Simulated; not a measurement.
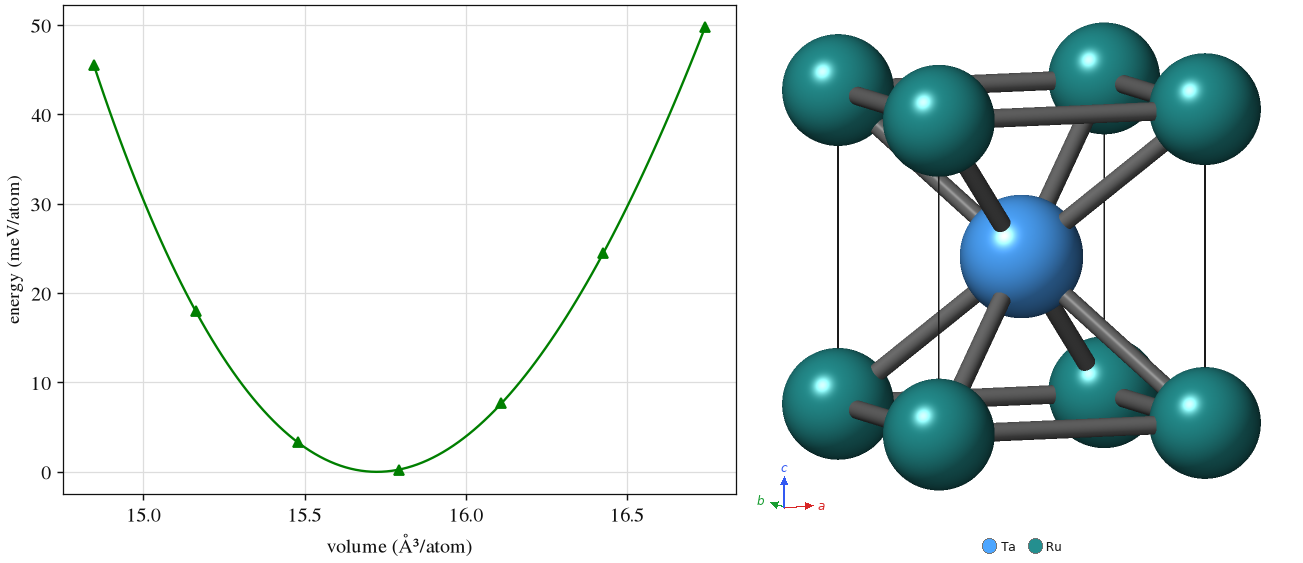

Plotted: energy against volume for TaRu, space group P4/mmm (No. 123). The conventional cell is drawn beside the plot.

Cell as given: a = 3.053 Å, b = 3.053 Å, c = 3.389 Å, α = 90.00°, β = 90.00°, γ = 90.00°; 2 atoms.

How it was computed, with an electronic-structure code: plane-wave DFT, no spin polarisation; energies at scaled volumes of the given cell, shape and fractions fixed, counted from the fit's minimum, third-order Birch-Murnaghan fit. Level: r2SCAN.

k mesh 9×9×8; occupations Fermi–Dirac; smearing width 0.05 eV; potentials built-in PAW; wave cutoff 500 eV; density cutoff 2000 eV.

This calculation gives: equilibrium volume 15.72 Å³/atom and bulk modulus 270 GPa.

Now the level changes from r2SCAN to LDA. The second calculation uses wave cutoff 420.0 eV. What happens?

The equilibrium volume falls from 15.72 to 15.18 Å³/atom (−3.4 %) and the bulk modulus rises from 270 to 288 GPa (+6.7 %).

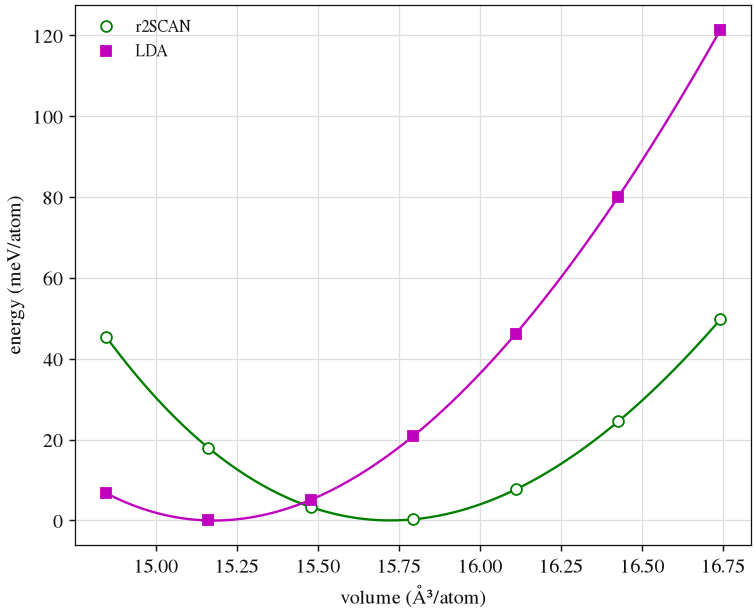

The two results together.

For both, limits of the calculation: the atomic fractions, and in a volume scan the shape, are frozen while scaling, which makes layered, chain and framework solids too stiff.

V0 and the bulk modulus come from third-order Birch–Murnaghan fits.

Wall-clock times with 2 atoms in the input: LDA single point (7 runs), 6.8 to 8.8 s each; r2SCAN single point (7 runs), 15 to 24 s each; LDA equation of state, 53 s; r2SCAN equation of state, 2.2 min. They ran on 2 threads of Intel Xeon at 2.5 GHz (Skylake/Cascade Lake). Each time covers all that its run computed. The hosts were shared, and the program was a development build.
